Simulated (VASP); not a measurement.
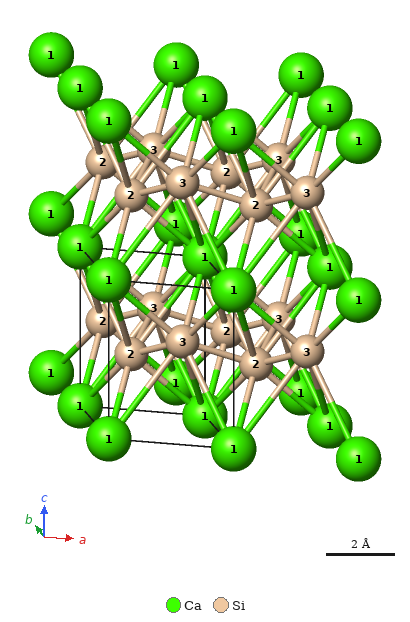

Figure 1. The input geometry (ball-and-stick view of the cell of the calculation, repeated 2 × 2 × 2, seen slightly off an axis; atoms are numbered from 1 in the order of the input).

**Elastic calculation, with input and output: CaSi$_{2}$**

- system: CaSi$_{2}$ (3 atoms in the cell)
- method: Kohn-Sham DFT of a periodic cell, PBE, VASP PAW PBE potentials, recommended (VASP 6.6.1)

The structure derives from an entry of the Crystallography Open Database. The run did not end well. It belongs to a series of runs on one base structure; here: elastic constants, atoms relaxed.

**OSZICAR**
```
N       E                     dE             d eps       ncg     rms          rms(c)
DAV:   1     0.105294151243E+03    0.10529E+03   -0.89234E+03  4212   0.139E+03
DAV:   2    -0.919812230612E+01   -0.11449E+03   -0.11174E+03  4662   0.290E+02
DAV:   3    -0.138135305848E+02   -0.46154E+01   -0.44898E+01  6751   0.510E+01
DAV:   4    -0.140071989531E+02   -0.19367E+00   -0.19326E+00  6391   0.887E+00
DAV:   5    -0.140109911534E+02   -0.37922E-02   -0.37915E-02  6134   0.115E+00    0.540E+00
RMM:   6    -0.139213204627E+02    0.89671E-01   -0.60203E-02  4379   0.185E+00    0.325E+00
RMM:   7    -0.138892919952E+02    0.32028E-01   -0.17977E-01  5268   0.318E+00    0.219E-01
RMM:   8    -0.138884516312E+02    0.84036E-03   -0.14399E-02  4913   0.108E+00    0.117E-01
RMM:   9    -0.138891785738E+02   -0.72694E-03   -0.66436E-03  5675   0.591E-01    0.131E-01
RMM:  10    -0.138893869285E+02   -0.20835E-03   -0.18762E-03  5928   0.253E-01    0.109E-01
RMM:  11    -0.138894684701E+02   -0.81542E-04   -0.54388E-04  5707   0.140E-01    0.301E-02
RMM:  12    -0.138894902346E+02   -0.21765E-04   -0.24364E-04  5473   0.837E-02    0.146E-02
RMM:  13    -0.138894960023E+02   -0.57677E-05   -0.11531E-04  5922   0.596E-02    0.769E-03
RMM:  14    -0.138895019244E+02   -0.59220E-05   -0.43712E-05  6209   0.288E-02    0.436E-03
RMM:  15    -0.138895039375E+02   -0.20132E-05   -0.19489E-05  6138   0.216E-02    0.385E-03
RMM:  16    -0.138895049083E+02   -0.97078E-06   -0.77766E-06  6013   0.134E-02    0.372E-03
RMM:  17    -0.138895053716E+02   -0.46328E-06   -0.33759E-06  6180   0.848E-03    0.308E-03
RMM:  18    -0.138895057451E+02   -0.37350E-06   -0.15090E-06  5627   0.634E-03    0.155E-03
RMM:  19    -0.138895062416E+02   -0.49646E-06   -0.89089E-07  5849   0.667E-03    0.272E-03
RMM:  20    -0.138895059381E+02    0.30352E-06   -0.50169E-07  5386   0.506E-03    0.620E-04
RMM:  21    -0.138895059850E+02   -0.46982E-07   -0.16575E-07  3782   0.233E-03    0.419E-04
RMM:  22    -0.138895059936E+02   -0.85324E-08   -0.83932E-08  3823   0.194E-03
   1 F= -.13889506E+02 E0= -.13866472E+02  d E =-.460678E-01
 Found     4 degrees of freedom:
 Adding 6 more for cell shape distortion
```

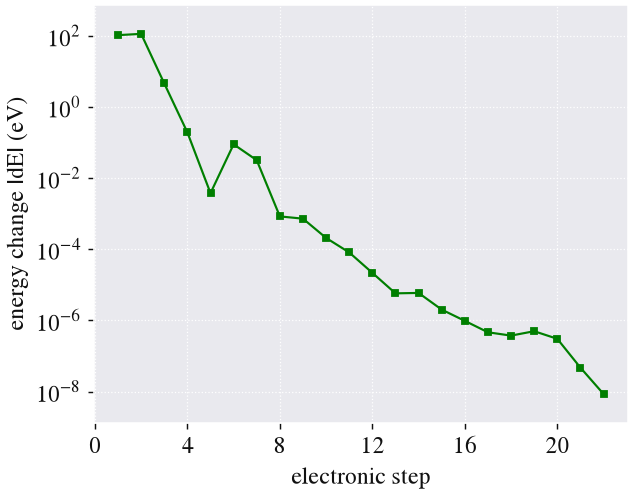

Figure 2. Convergence of the self-consistent field: energy change |dE| against the electronic step. It takes 22 electronic steps. The density is held fixed in the first few steps, and dE rises again when its update begins.

**Parts of OUTCAR**
```
EDIFF = 1E-8
   ENCUT = 600
   GGA = PE
   IBRION = 6
   ISIF = 3
   ISMEAR = -1
   LASPH = True
   LREAL = False
   NELM = 60
   NFREE = 2
   NSW = 1
   POTIM = 0.015
   PREC = Accurate

 ion  position               nearest neighbor table
   1  0.000  0.000  0.000-   2 3.04   3 3.04   3 3.04   2 3.04   3 3.04   2 3.04
   2  0.333  0.667  0.415-   3 2.40   3 2.40   3 2.40   1 3.04   1 3.04   1 3.04
   3  0.667  0.333  0.585-   2 2.40   2 2.40   2 2.40   1 3.04   1 3.04   1 3.04

  LATTYP: Found a hexagonal cell.
 ALAT       =     3.9003660855
 C/A-ratio  =     1.2574871058

  Lattice vectors:

 A1 = (   3.9003660855,   0.0000000000,   0.0000000000)
 A2 = (  -1.9501830428,   3.3778161141,   0.0000000000)
 A3 = (   0.0000000000,   0.0000000000,   4.9046600604)

Analysis of symmetry for initial positions (statically):
=====================================================================
 Subroutine PRICEL returns:
 Original cell was already a primitive cell.

 Routine SETGRP: Setting up the symmetry group for a
 hexagonal supercell.

 Subroutine GETGRP returns: Found 12 space group operations
 (whereof 12 operations were pure point group operations)
 out of a pool of 24 trial point group operations.

The static configuration has the point symmetry D_3d.

Analysis of symmetry for dynamics (positions and initial velocities):
=====================================================================
 Subroutine PRICEL returns:
 Original cell was already a primitive cell.

 Routine SETGRP: Setting up the symmetry group for a
 hexagonal supercell.

 Subroutine GETGRP returns: Found 12 space group operations
 (whereof 12 operations were pure point group operations)
 out of a pool of 24 trial point group operations.

The dynamic configuration has the point symmetry D_3d.

 Subroutine INISYM returns: Found 12 space group operations
 (whereof 12 operations are pure point group operations),
 and found     1 'primitive' translations

----------------------------------------------------------------------------------------

                                     Primitive cell

  volume of cell :      64.6175

  direct lattice vectors                    reciprocal lattice vectors
     3.900366085  0.000000000  0.000000000     0.256386190  0.148024636  0.000000000
    -1.950183043  3.377816114  0.000000000     0.000000000  0.296049272  0.000000000
     0.000000000  0.000000000  4.904660060     0.000000000  0.000000000  0.203887729

  length of vectors
     3.900366085  3.900366086  4.904660060     0.296049272  0.296049272  0.203887729

  position of ions in fractional coordinates (direct lattice)
     0.000000000  0.000000000  0.000000000
     0.333333333  0.666666667  0.414928415
     0.666666667  0.333333333  0.585071585

  ion indices of the primitive-cell ions
   primitive index   ion index
                 1           1
                 2           2
                 3           3

----------------------------------------------------------------------------------------

 KPOINTS: k-points

Automatic generation of k-mesh.
 Grid dimensions read from file:
 generate k-points for:   12   12   10

 Generating k-lattice:

  Cartesian coordinates                     Fractional coordinates (reciprocal lattice)
     0.021365516  0.012335386  0.000000000     0.083333333 -0.000000000  0.000000000
     0.000000000  0.024670773  0.000000000     0.000000000  0.083333333  0.000000000
     0.000000000  0.000000000  0.020388773     0.000000000  0.000000000  0.100000000

  Length of vectors
     0.024670773  0.024670773  0.020388773

  Shift w.r.t. Gamma in fractional coordinates (k-lattice)
     0.000000000  0.000000000  0.000000000

 Subroutine IBZKPT returns following result:
 ===========================================

 Found    162 irreducible k-points:

 Following reciprocal coordinates:
            Coordinates               Weight
  0.000000  0.000000  0.000000      1.000000
  0.083333  0.000000  0.000000      6.000000
  0.166667  0.000000  0.000000      6.000000
  0.250000  0.000000  0.000000      6.000000
  0.333333  0.000000  0.000000      6.000000
  0.416667  0.000000  0.000000      6.000000
  0.500000  0.000000  0.000000      3.000000
  0.083333  0.083333  0.000000      6.000000
  0.166667  0.083333  0.000000     12.000000
  0.250000  0.083333  0.000000     12.000000
  0.333333  0.083333  0.000000     12.000000
  0.416667  0.083333  0.000000     12.000000
  0.166667  0.166667  0.000000      6.000000
  0.250000  0.166667  0.000000     12.000000
  0.333333  0.166667  0.000000     12.000000
  0.416667  0.166667  0.000000      6.000000
  0.250000  0.250000  0.000000      6.000000
  0.333333  0.250000  0.000000     12.000000
  0.333333  0.333333  0.000000      2.000000
  0.000000  0.000000  0.100000      2.000000
  0.083333  0.000000  0.100000      6.000000
  0.000000  0.083333  0.100000      6.000000
  0.166667  0.000000  0.100000      6.000000
  0.000000  0.166667  0.100000      6.000000
 [... further k-points ...]
   k-points           NKPTS =    162   k-points in BZ     NKDIM =    162   number of bands    NBANDS=     13
   number of dos      NEDOS =    301   number of ions     NIONS =      3
   total plane-waves  NPLWV =  40960
   dimension x,y,z NGX =    32 NGY =   32 NGZ =   40
   dimension x,y,z NGXF=    64 NGYF=   64 NGZF=   80
   ions per type =               1   2
   NGX,Y,Z   is equivalent  to a cutoff of  13.64, 13.64, 13.56 a.u.
   NGXF,Y,Z  is equivalent  to a cutoff of  27.28, 27.28, 27.12 a.u.
 SYSTEM =  unknown system
   PREC   = accura    normal or accurate (medium, high low for compatibility)
   ISTART =      0    job   : 0-new  1-cont  2-samecut
   ICHARG =      2    charge: 1-file 2-atom 10-const
   ISPIN  =      1    spin polarized calculation?
   LNONCOLLINEAR =      F non collinear calculations
   LSORBIT =      F    spin-orbit coupling
   LASPH  =      T    aspherical Exc in radial PAW
   ENCUT  =  600.0 eV  44.10 Ry    6.64 a.u.   7.79  7.79  9.80*2*pi/ulx,y,z
   NELM   =     60;   NELMIN=  2; NELMDL= -5     # of ELM steps
   EDIFF  = 0.1E-07   stopping-criterion for ELM
   LREAL  =      F    real-space projection
   EDIFFG = 0.1E-06   stopping-criterion for IOM
   NSW    =     73    number of steps for IOM
   IBRION =      6    ionic relax: 0-MD 1-quasi-New 2-CG
   NFREE  =      2    steps in history (QN), initial steepest desc. (CG)
   ISIF   =      3    stress and relaxation
   ISYM   =      2    0-nonsym 1-usesym 2-fastsym
   POTIM  = 0.0150    time-step for ionic-motion
   TEBEG  =    0.0;   TEEND  =   0.0 temperature during run
   PSTRESS=    0.0 pullay stress
   NELECT =      18.0000    total number of electrons
   NUPDOWN=      -1.0000    fix difference up-down
   EMIN   =  10.00;   EMAX   =-10.00  energy-range for DOS
   EFERMI =   0.00;   METHOD = LEGACY
   ISMEAR =    -1;   SIGMA  =   0.15  broadening in eV -4-tet -1-fermi 0-gaus
   EFERMI_NEDOS =   21; number of points for ismear=-14 and -15
   IALGO  =     68    algorithm
   IMIX   =      4    mixing-type and parameters
     AMIX     =   0.40;   BMIX     =  1.00
     AMIX_MAG =   1.60;   BMIX_MAG =  1.00
  volume/ion in A,a.u.               =      21.54       145.35
  Fermi-wavevector in a.u.,A,eV,Ry     =   1.069175  2.020448 15.553306  1.143136
  Thomas-Fermi vector in A             =   2.204846
   LORBIT       =      0    0 simple, 1 ext, 2 COOP (PROOUT), +10 PAW based schemes
   GGA     = PE    functional components
   LHFCALC =     F    Hartree Fock is set to
   AEXX    =    0.0000 exact exchange contribution
   IVDW    =     0    specifies the selected vdW correction
   LEPSILON=     F    determine dielectric tensor
   LRPA    =     F    only Hartree local field effects (RPA)
 finite differences with symmetry
 non-spin polarized calculation
 RMM-DIIS sequential band-by-band and
  energy-cutoff  :      600.00
  volume of cell :       64.62
 maximum number of plane-waves:      2197
   NGX = 15   NGY = 15   NGZ = 19

 number of electron      18.0000001 magnetization

 Free energy of the ion-electron system (eV)
  ---------------------------------------------------
  ext. energy  EPLUGINS =         0.00000000
  ---------------------------------------------------
  free energy    TOTEN  =       -13.88950599 eV

  energy without entropy =      -13.84343821  energy(sigma->0) =      -13.86647210

 E-fermi :   5.8305     XC(G=0):  -9.5756     alpha+bet :-12.0534

 val. band max:        5.8288052084   @ k =   0.0000   0.0833   0.3000
 cond. band min:       5.8424061415   @ k =   0.0000   0.4167   0.2000
 fundamental gap:      0.0136009332
 Fermi energy:         5.8304953953

 k-point     1 :       0.0000    0.0000    0.0000
  band No.  band energies     occupation
      1     -35.4339      2.00000
      2     -16.5501      2.00000
      3     -16.3892      2.00000
      4     -16.3892      2.00000
      5      -5.7831      2.00000
      6       1.7226      2.00000
      7       3.8368      2.00000
      8       4.1860      1.99997
      9       4.1860      1.99997
     10       6.9279      0.00133
     11       7.8558      0.00000
     12       7.8561      0.00000
     13       9.0606      0.00000

 k-point     2 :       0.0833    0.0000    0.0000
  band No.  band energies     occupation
      1     -35.4332      2.00000
      2     -16.5485      2.00000
      3     -16.3981      2.00000
      4     -16.3912      2.00000
      5      -5.6984      2.00000
      6       1.7017      2.00000
      7       3.6067      2.00000
      8       3.9298      1.99999
      9       4.0544      1.99999
     10       7.2257      0.00018
     11       7.7224      0.00001
     12       7.9841      0.00000
     13       8.9685      0.00000

 k-point     3 :       0.1667    0.0000    0.0000
  band No.  band energies     occupation
      1     -35.4313      2.00000
      2     -16.5441      2.00000
      3     -16.4223      2.00000
      4     -16.3967      2.00000
      5      -5.4467      2.00000
      6       1.4717      2.00000
      7       2.7363      2.00000
      8       3.7495      2.00000
      9       4.1886      1.99996
     10       6.6472      0.00860
     11       8.1486      0.00000
     12       8.3183      0.00000
     13       8.8688      0.00000

 k-point     4 :       0.2500    0.0000    0.0000
  band No.  band energies     occupation
      1     -35.4287      2.00000
      2     -16.5381      2.00000
      3     -16.4550      2.00000
      4     -16.4042      2.00000
      5      -5.0356      2.00000
      6       0.6205      2.00000
      7       2.4763      2.00000
      8       3.4147      2.00000
      9       4.5388      1.99964
     10       6.1361      0.23069
     11       7.7424      0.00001
     12       8.0931      0.00000
     13       8.4584      0.00000

 k-point     5 :       0.3333    0.0000    0.0000
  band No.  band energies     occupation
      1     -35.4261      2.00000
      2     -16.5321      2.00000
      3     -16.4873      2.00000
      4     -16.4117      2.00000
      5      -4.4820      2.00000
      6      -0.4825      2.00000
      7       2.5677      2.00000
      8       3.1378      2.00000
      9       4.8204      1.99762
     10       5.8639      0.88924
     11       7.1448      0.00031
     12       7.9344      0.00000
     13       8.1389      0.00000

 [... the levels of 18 k-points are left out ...]

 k-point    24 :       0.0000    0.1667    0.1000
  band No.  band energies     occupation
      1     -35.4312      2.00000
      2     -16.5457      2.00000
      3     -16.4221      2.00000
      4     -16.3967      2.00000
      5      -5.4216      2.00000
      6       1.3670      2.00000
      7       2.5777      2.00000
      8       3.7283      2.00000
      9       4.4530      1.99979
     10       6.6841      0.00673
     11       8.0995      0.00000
     12       8.7871      0.00000
     13       8.9017      0.00000

 [... further k-points ...]

------------------------ aborting loop because EDIFF is reached ----------------------------------------

  FORCE on cell =-STRESS in cart. coord.  units (eV):
  Direction    XX          YY          ZZ          XY          YZ          ZX
  --------------------------------------------------------------------------------------
  -------------------------------------------------------------------------------------
  Total        0.0125881      0.0125881      0.0340439     -0.0000000      0.0000000     -0.0000000
  in kB        0.3121183      0.3121183      0.8441109     -0.0000000      0.0000000     -0.0000000
  external PRESSURE =       0.4894492 kB  Pullay stress =       0.0000000 kB

 VOLUME and BASIS-vectors are now :
 -----------------------------------------------------------------------------
  energy-cutoff  :      600.00
  volume of cell :       64.62
      direct lattice vectors                 reciprocal lattice vectors
     3.900366085  0.000000000  0.000000000     0.256386190  0.148024636  0.000000000
    -1.950183043  3.377816114  0.000000000     0.000000000  0.296049272  0.000000000
     0.000000000  0.000000000  4.904660060     0.000000000  0.000000000  0.203887729

 POSITION                                       TOTAL-FORCE (eV/Angst)
 -----------------------------------------------------------------------------------
      0.00000      0.00000      0.00000        -0.000000      0.000000      0.000000
     -0.00000      2.25188      2.03508        -0.000000      0.000000      0.012423
      1.95018      1.12594      2.86958         0.000000     -0.000000     -0.012423
 -----------------------------------------------------------------------------------
    total drift:                                0.000000     -0.000000      0.000000

  FREE ENERGIE OF THE ION-ELECTRON SYSTEM (eV)
  ---------------------------------------------------
  free  energy   TOTEN  =       -13.8895059936 eV

  energy  without entropy=      -13.8434382055  energy(sigma->0) =      -13.86647210
```

This output came from the following input.

**INCAR**
```
  ALGO = Fast
  EDIFF = 1E-8
  ENCUT = 600
  GGA = PE
  IBRION = 6
  ISIF = 3
  ISMEAR = -1
  LASPH = True
  LCHARG = False
  LREAL = False
  LWAVE = False
  NELM = 60
  NFREE = 2
  NSW = 1
  POTIM = 0.015
  PREC = Accurate
  SIGMA = 0.15
```

**KPOINTS**
```
k-points
0
Gamma
  12 12 10
```

**POSCAR**
```
CaSi2
1.0
    3.9003660855      0.0000000000      0.0000000000
   -1.9501830428      3.3778161141      0.0000000000
    0.0000000000      0.0000000000      4.9046600604
Ca Si
1 2
Direct
    0.0000000000      0.0000000000      0.0000000000
    0.3333333333      0.6666666667      0.4149284150
    0.6666666667      0.3333333333      0.5850715850
```

Command:
```bash
cat potpaw_PBE.64/Ca_sv/POTCAR potpaw_PBE.64/Si/POTCAR > POTCAR
mpirun -np 1 vasp_std > vasp.out
```

**Outcome**

- outcome: ended with an error
- space group (tolerance 0.01 Å): P-3m1 (164)
- hardware: 1 thread of Intel Xeon @ 2.50GHz (Skylake/Cascade Lake), 128 GiB of memory available, shared host
- wall time: 3.5 min

The run ended with an error.
